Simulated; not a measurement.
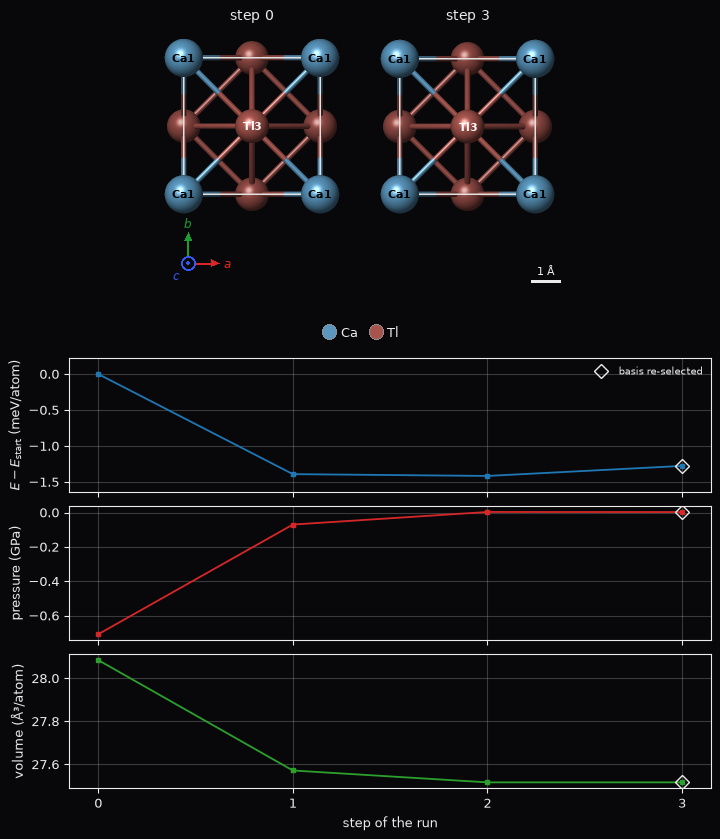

First and last geometry of a relaxation of crystalline CaTl3 (set up in Pm-3m), with the history of the run. A ball-and-stick model of the cell of the calculation, seen along the c axis.

The calculation used an electronic-structure code, DFT PBE+D3(BJ), scalar-relativistic, plane waves, PAW. Settings: plane-wave cutoff 420 eV; k-point mesh 10 × 10 × 10; occupations gaussian; smearing width 0.1 eV; no spin polarisation; cell and atoms relaxed; force threshold 0.01 eV/Å; at most 80 steps.

> What do the curves and the structures tell?

It converged. No atom moves by more than 0.005 Å relative to the cell. The drawn cell changes as follows: a = b = c 4.825 → 4.792 Å (−0.7 %); the volume changes by −2.0 %. Near-neighbour distances that change, for instance: Ca–Tl 3.412 → 3.389 Å, Tl–Tl 3.412 → 3.389 Å. The space group stays Pm-3m (No. 221). Over 2 accepted moves (3 points after the start) the energy falls by 1.3 meV per atom. All forces vanish by symmetry, so only the cell relaxes. Pressure: −0.71 GPa at the start and 0.00 GPa at the end. At 1 point the geometry stayed and the basis and grid were re-selected for the new cell (energy shift of 0.1 meV per atom at most each time). Cost: 40 s on 1 thread of Arm Neoverse V1, on a shared host, peak memory 0.44 GiB.

| step | E − E(0), meV/atom | pressure, GPa | volume, Å³/atom | note |
| --- | --- | --- | --- | --- |
| 0 | 0.00 | -0.71 | 28.085 |  |
| 1 | -1.39 | -0.07 | 27.571 |  |
| 2 | -1.42 | 0.00 | 27.516 |  |
| 3 | -1.28 | 0.00 | 27.516 | same geometry, new basis |
